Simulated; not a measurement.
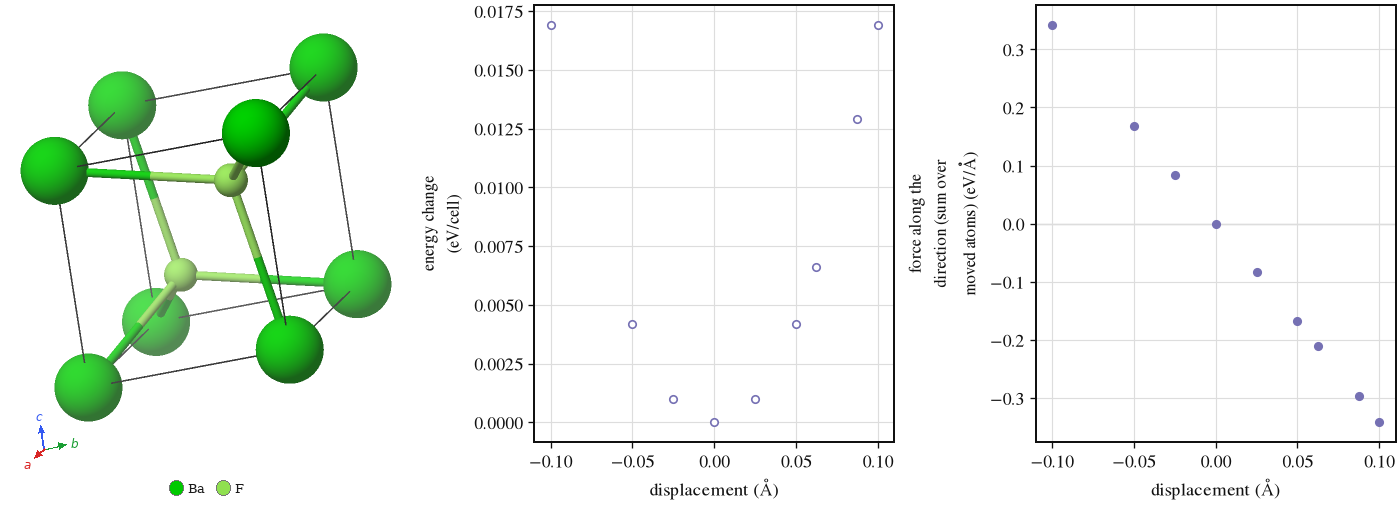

The picture above shows the energy change and force along the direction (sum over moved atoms) against displacement for BaF₂, space group Fm-3m (No. 225). The cell is drawn beside the plot.

Starting cell:
```yaml
crystal:
  lattice:
    - [0.00000, 3.10005, 3.10005]
    - [3.10005, 0.00000, 3.10005]
    - [3.10005, 3.10005, 0.00000]
  atoms:
    - { symbol: Ba, position: [0.00000, 0.00000, 0.00000] }
    - { symbol: F, position: [0.25000, 0.25000, 0.25000] }
    - { symbol: F, position: [0.75000, 0.75000, 0.75000] }
```

Method: all atoms of one element of a crystal moved along a line, all else fixed, by plane-wave density functional theory with PAW datasets, free energies less that of the undisturbed cell; scalar-relativistic. Level: PBE, no spin polarisation.

```
       setting                                         value
   wave cutoff                                        420 eV
        k mesh                                         6×6×6
   occupations                                      Gaussian
smearing width                                       0.05 eV
       k shift                        (0, 0, 0) (mesh steps)
         start                                      as given
 moved element                                             F
     direction  (0.7071, -0.7071, 0) (Cartesian unit vector)
```

The points at displacement −0.075, −0.025, 0.05 and 0.1 follow from computed ones by symmetry.

The points at displacement −0.0750 Å, 0.0125 Å, 0.0375 Å and 0.0750 Å are left out of the plot. What values does the calculation give there?

| displacement (Å) | energy change (eV/cell) | force along the direction (sum over moved atoms) (eV/Å) |
| --- | --- | --- |
| −0.0750 | 0.0095 | 0.2537 |
| 0.0125 | 0.0003 | −0.0419 |
| 0.0375 | 0.0024 | −0.1256 |
| 0.0750 | 0.0095 | −0.2537 |

Caveats: reference crystal is not relaxed.

Cost: 9 of the runs behind this (PBE single point; inputs of 3 atoms) took 1.3 to 4.9 s of wall time each (median 3.7 s), on one thread of Arm Neoverse V1 or Arm Neoverse V2. Launch command: `dft run input.yaml --threads 1 --pin off --max-ram 2560MiB --backend cpu --events-out ev --progress --plain --runs-dir out`. The hosts were shared with other jobs. The program was a development build.
